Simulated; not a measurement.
YCu$_{2}$Ge$_{2}$. A set of calculations on one system.

Space group I4/mmm; the calculation finds a residual pressure of about 2 GPa at this fixed cell. The cell comes from a database of computed structures, not from a measurement.

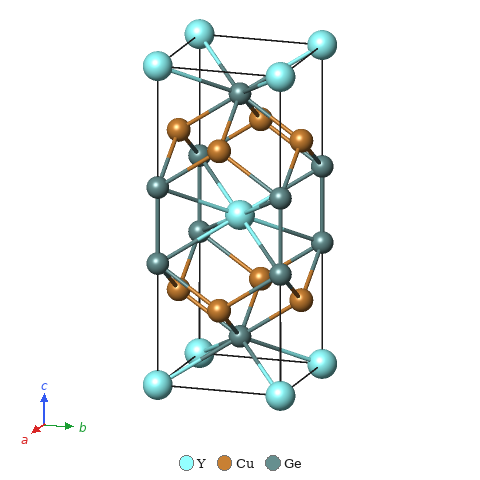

The conventional cell.

The calculation's input:

```
crystal:
  lattice:
    - [0.0, -4.0307188416, 0.0]
    - [4.0307188416, 0.0, 0.0]
    - [-2.0153594208, 2.0153594208, 5.1372159427]
  atoms:
    - { symbol: "Y", position: [0.0, 0.0, 0.0] }
    - { symbol: Cu, position: [0.75, 0.25, 0.5] }
    - { symbol: Cu, position: [0.25, 0.75, 0.5] }
    - { symbol: Ge, position: [0.61934476, 0.61934476, 0.23868952] }
    - { symbol: Ge, position: [0.38065524, 0.38065524, 0.76131048] }
basis:
  ecutwfc: 420
  fft_grid_basis: typed
kpoints:
  mp_grid: { grid: [10, 10, 10] }
hamiltonian:
  xc: pbe
  pseudopotentials: { kind: paw }
scf:
  occupations: { method: gaussian, width: 0.05 }
output:
  forces: true
  stress: true
  eigenvalues: true
  bader: true
  write_density: true
  volumetric_format: npy
  elf: true
```

Command:

```sh
dft run input.yaml --threads 2 --pin off --max-ram 4096MiB --backend cpu --events-out ev --progress --plain --runs-dir out
```

The picture shows the conventional cell (a = 4.03 Å, b = 4.03 Å, c = 10.27 Å, α = 90.00°, β = 90.00°, γ = 90.00°).

All numbers below come from an electronic-structure code, DFT PBE, scalar-relativistic, plane waves, PAW.

Core electrons are frozen (PAW), so the maps are meaningful between the atoms, not at the nuclei.

### 1. Bonding charge

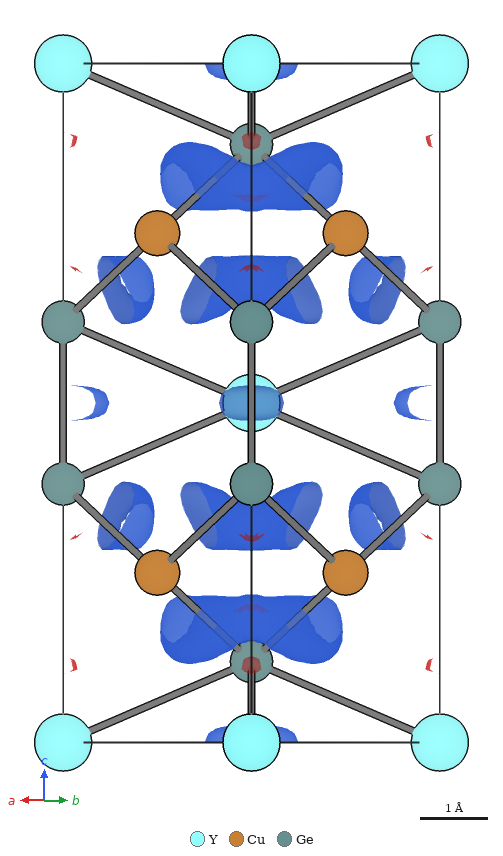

Deformation density (self-consistent density less superposed neutral spherical atoms): blue surfaces at +0.04 and red ones at −0.04 e/Å³, in the conventional cell seen along [110] (the regions close to the nuclei are left out). Cores are masked to 1.0 Å (Y), 0.9 Å (Cu) and 0.8 Å (Ge).

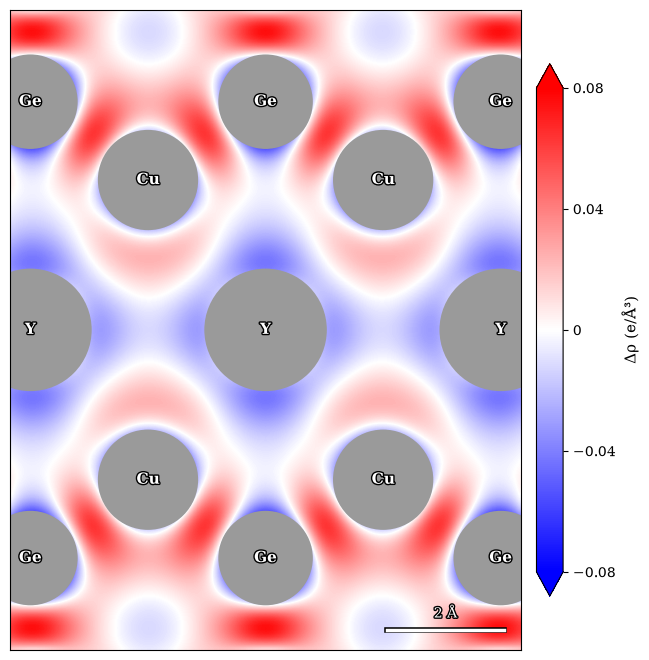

The same field as a map on the (010) plane of the conventional cell, with grey discs over the atomic cores.

What does the deformation density say about the bonding?

Cu–Ge (2.42 Å): Δρ is +0.06 e/Å³ at the midpoint.
- Ge–Ge (2.45 Å): Δρ is +0.08 e/Å³ at the midpoint.
- Cu–Cu (2.85 Å): Δρ is +0.03 e/Å³ at the midpoint (this contact isn't in the plane drawn).
- Ge–Y (3.10 Å): Δρ is +0.006 e/Å³ at the midpoint (this contact isn't in the plane drawn).
- Over the whole cell, outside the masked cores, the largest gain, 0.08 e/Å³, lies 1.2 Å from a germanium nucleus, and the largest loss lies at the edge of the masked cores of Y and Ge.
- In all about 0.21 e an atom is rearranged against the free atoms.
- Bader charges: Y +1.60, Cu −0.19 and Ge −0.61 e. Among metals such charges hang on how the charge between the atoms is shared out.

### 2. One group of states

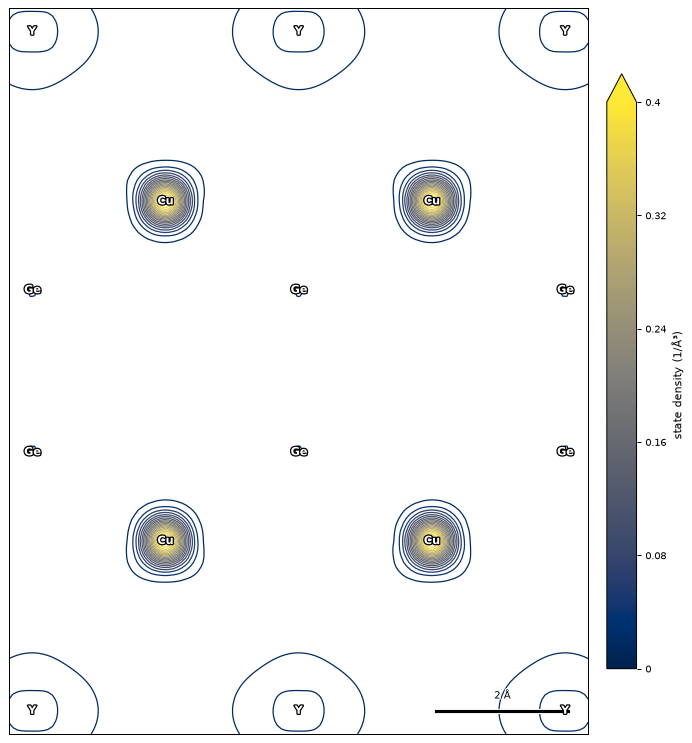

Density of the Kohn–Sham states from −0.25 to +0.25 eV about the Fermi level (the states at the Fermi level), scaled to one electron a cell: a map on the (010) plane of the conventional cell.

Describe these states.

Projected on a minimal set of atomic orbitals (Löwdin), they are Ge 4p (40 %), Y 4d (40 %) and Cu 3d (15 %).
In space (atomic cells sized by Bader volumes) the density divides as Ge about 40 %, Cu about 35 % and Y about 25 %.

### 3. Taking out a sublattice

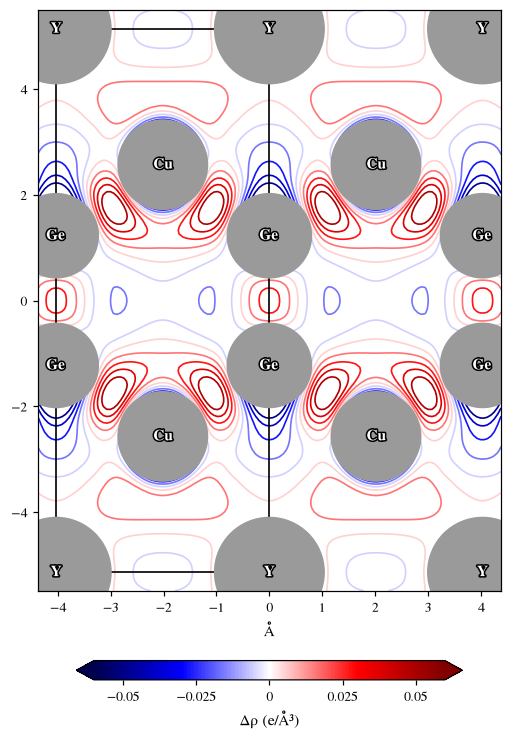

*Density of the crystal less the densities of its Cu sublattice and of the rest (Y and Ge), each computed alone with the atoms in place (the rest with spin, the Cu sublattice with): a map on the (100) plane of the conventional cell, with grey discs over the atomic cores. Cores are masked to 1.0 Å (Y), 0.9 Å (Cu) and 0.8 Å (Ge).*

How does charge move when the Cu sublattice is put in?

Over the whole cell, outside the masked cores, the largest gain, 0.06 e/Å³, lies 1.2 Å from a germanium nucleus and 1.2 Å from a copper one, and the largest loss lies at the edge of the masked core of Ge.
- About 0.4 e is rearranged for each Cu atom.
- By Bader's partition Cu carries −0.19 e, so little net charge passes. Among metals such charges hang on how the charge between the atoms is shared out.

How much energy binds the Cu sublattice to the rest, with both frozen?

E(crystal) − E(Cu sublattice) − E(rest) is −2.7 eV for each Cu atom (negative: bound). The references are the frozen sublattices, not the elements, so this isn't a formation energy.

### 4. Moving an atom

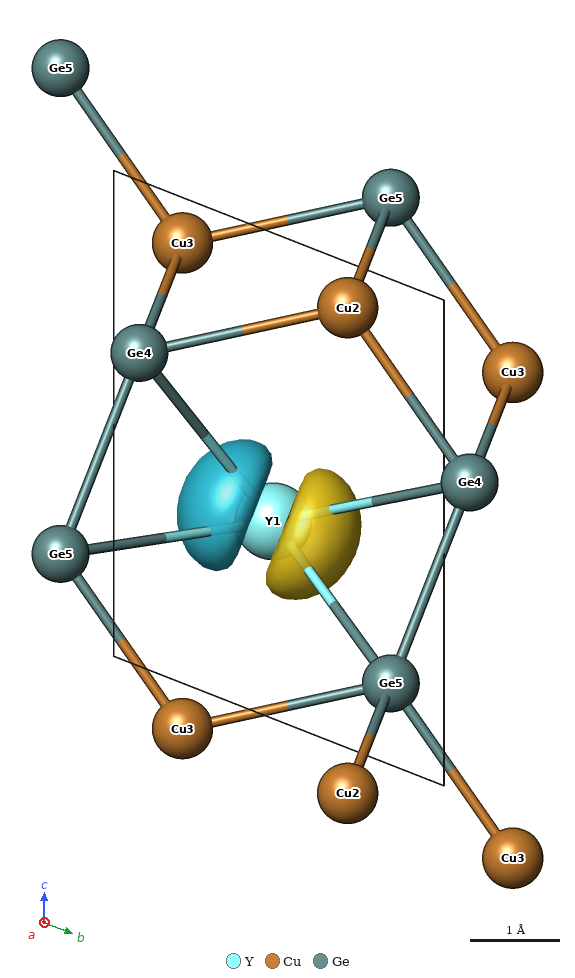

YCu$_{2}$Ge$_{2}$: one atom of the 5-atom cell (and its periodic copies) was moved a little. Density after less density before, yellow at +0.2 and cyan at −0.2 e/Å³, seen along the a axis; cell a = 4.03 Å, b = 4.03 Å, c = 5.87 Å, α = 110.06°, β = 110.06°, γ = 90.00°. The lobes lie largely inside the PAW sphere, where the density is a smoothed one.

Find the displaced atom and its direction.

Y1 moved towards the yellow lobe, to the right in the picture. In the run the shift was 0.10 Å along [0 1 0] in the axes of the cell drawn.

How much does the computed force on the atom change?

The force on it changes by 0.55 eV/Å along the move, against it: a stiffness of about 5.5 eV/Å² for this sublattice shift.

Run times: 67 s (base cell), 24 s (state densities), 42 s (the rest), 40 s (sublattice Cu) and 93 s (moved atom), on 2 threads of Arm Neoverse N1, on a shared host.
